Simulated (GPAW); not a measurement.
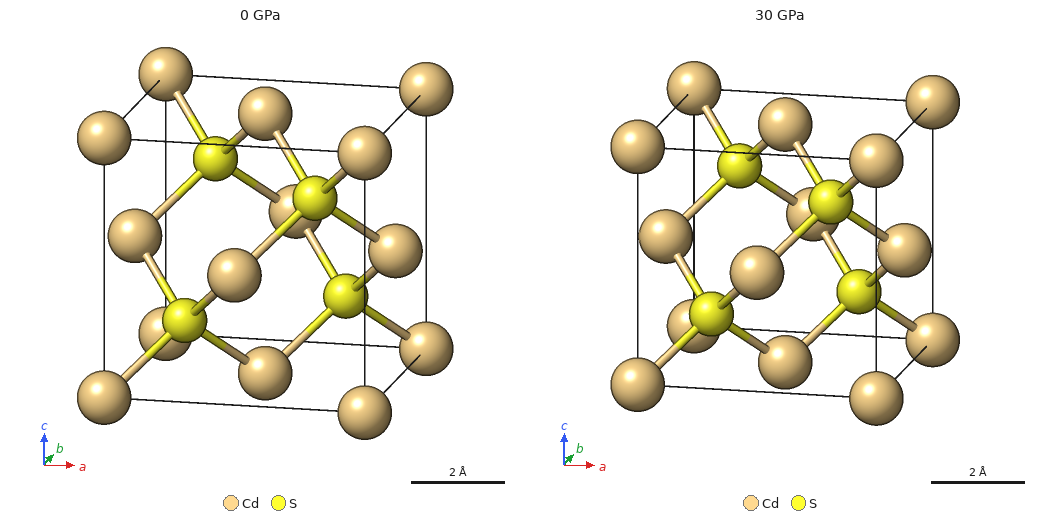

CdS, zinc blende type, space group F-43m (No. 216), relaxed (cell and atoms) under a series of hydrostatic pressures; the conventional cell is drawn at the lowest and the highest, to one scale (sticks follow a distance rule). The start was a structure as deposited in the Crystallography Open Database.

Alike in all runs: GPAW 26.7.0; functional PBEsol; potentials PAW data sets generated in the run's folder for this functional; cutoff 600 eV; k mesh 8 × 8 × 8 on the run's cell of 2 atoms; occupations fermi-dirac, width 0.05 eV; no spin polarisation; no spin-orbit coupling.

```tsv
pressure (GPa)	volume (Å³/atom)	a (Å)	gap (eV)
0.0	24.613	5.818	1.00
2.1	23.853	5.757	1.06
5.0	22.992	5.687	1.13
10.0	21.801	5.587	1.22
20.0	?	?	?
30.0	18.925	5.330	1.43
```

What equation of state do the given rows imply, and what volume does it predict for the missing row?

Answer. The fit gives V0 = 24.61 Å³/atom, B0 = 62 GPa and B0′ = 4.5, which puts the volume at 20.0 GPa at 20.12 Å³/atom. The run gave volume 20.118 Å³/atom; a 5.439 Å; gap 1.35 eV.

How does the gap move over the whole range?

Answer. It widens from 1.00 to 1.43 eV.

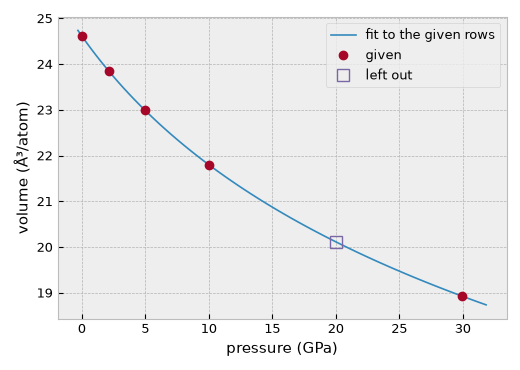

Volume against pressure, with the fit. The structure was kept in its own symmetry, so a change to another phase within this range wouldn't be seen. Gaps are the least found on the k-mesh, which can miss the band edges.

Caveat: later steps reuse the first step's grids; semilocal functionals give gaps below the measured ones.

Run times: 6 timed runs behind this (PBEsol cell relaxation; inputs of 2 atoms) needed 82 s to 2.4 min of wall time each (median 2.1 min), on one thread of Intel Xeon at 2.5 GHz (Skylake/Cascade Lake). The hosts were shared with other jobs, which can slow a run.
